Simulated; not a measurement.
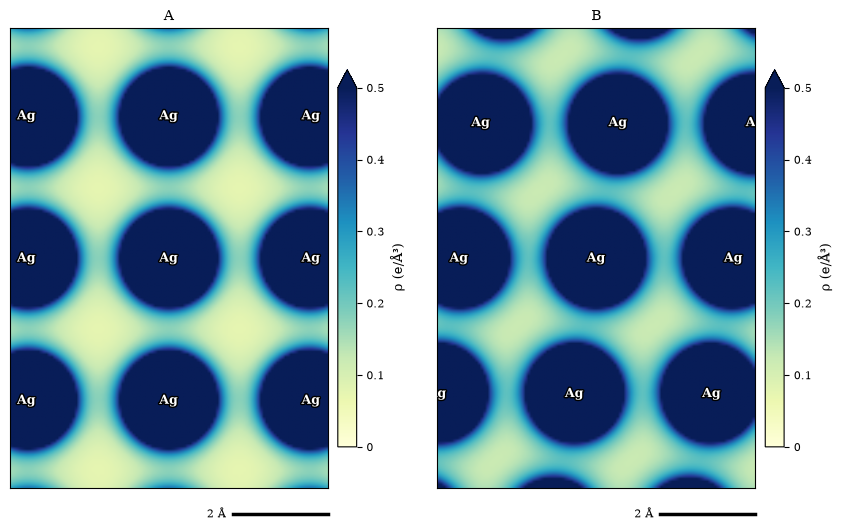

Ag. The valence charge density (pseudo) of two cells that differ in size and shape, on the (101) plane of each (indices in the axes of the calculation cell), at one length scale and on one colour scale; one has 15.6 and the other 19.2 Å³ an atom.

Computed without spin polarisation.

Level of theory: DFT PBEsol, scalar-relativistic, plane waves, PAW.

The density is the valence pseudo-density of a PAW calculation; it isn't the true density close to the nuclei.

The larger cell:

```
Ag
1.0
     0.00000    2.12482    2.12482
     2.12482    0.00000    2.12482
     2.12482    2.12482    0.00000
Ag
1
Direct
  0.00000 0.00000 0.00000
```

The smaller cell: a = 2.899 Å, b = 2.899 Å, c = 2.658 Å, α = 62.71°, β = 62.71°, γ = 54.59°.

> Which panel shows the smaller cell, and what does the compression change?

Panel B is the smaller cell, by 19 % in volume. From the larger cell to the smaller, one Ag–Ag contact goes from 3.00 to 2.90 Å, and the density at its midpoint from 0.18 to 0.22 e/Å³; the pressure goes from −11 to 11 GPa.

Cost: of two timed runs behind this (PBEsol single point), the shorter needed 5.6 s of wall time and the longer 11 s, on one thread of Arm Neoverse V1. The hosts were shared, so the times are rough. The program was a development build.
